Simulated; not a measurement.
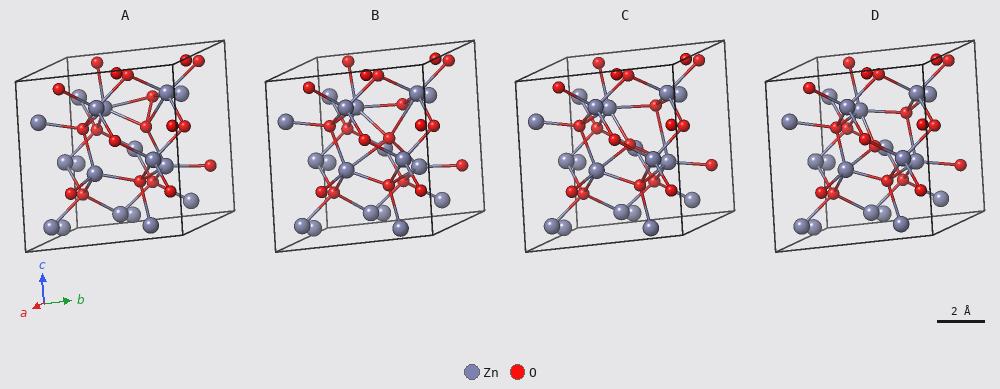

4 geometries from one relaxation of a defect cell of composition Zn$_{18}$O$_{19}$, in shuffled order. Style: ball-and-stick. Shown: the cell of the calculation, reduced to other axes (origin shifted), slightly off an axis. Lengths and directions refer to the drawn axes.

Case: O interstitial, charge +0, atoms relaxed at the host's cell.

These are results of DFT PBE, scalar-relativistic, plane waves, PAW, not measurements. Settings: plane-wave cutoff 420 eV; k-point mesh 2 × 2 × 2; occupations gaussian; smearing width 0.01 eV; mesh shifted by (0.5, 0.5, 0.5); no spin polarisation; atoms relaxed in a fixed cell; force threshold 0.025 eV/Å; at most 45 steps.

### Order the frames from highest to lowest energy.

D, C, B, A. They are steps 0, 3, 6, 11, at +3.541 eV per cell of the calculation, +1.309 eV per cell of the calculation, +0.837 eV per cell of the calculation relative to the last. The energy falls by 3.541 eV per cell of the calculation in 11 geometry steps. The largest force component goes from 4.3 to 0.015 eV/Å. The atom that moves furthest is an O atom (1.23 Å roughly along [−1 1 1]). Largest moves by element: O 1.23 Å, Zn 0.26 Å. The lattice vectors keep their values. Near-neighbour distances that change, for instance: O–Zn 1.774 → 3.084 Å, O–Zn 3.132 → 2.151 Å, O–Zn 2.148 → 3.060 Å, O–O 2.049 → 1.530 Å. New bonds form, among them: O–Zn (3.13 → 2.15 Å). Bonds break, among them: O–Zn (1.77 → 3.08 Å), O–Zn (2.15 → 3.06 Å). Bond angles that change, for instance: O–Zn–O 159.0° → 112.4°, O–Zn–O 154.2° → 121.6°, O–Zn–O 109.7° → 82.6°.

Limits of the set-up: the periodic images lie only 7.8 Å apart, so the values are limited by the cell's size.

The PBE relaxation behind this (37 atoms in its input) needed 2.5 min on 4 threads of Intel Xeon 6975P-C (Granite Rapids), with a peak memory of 1.9 GiB. Launch command: `dft run input.yaml --threads 4 --pin off --max-ram 10240MiB --backend cpu --events-out ev --progress --plain --runs-dir out`. The machine was shared with other jobs. The program was a development build.
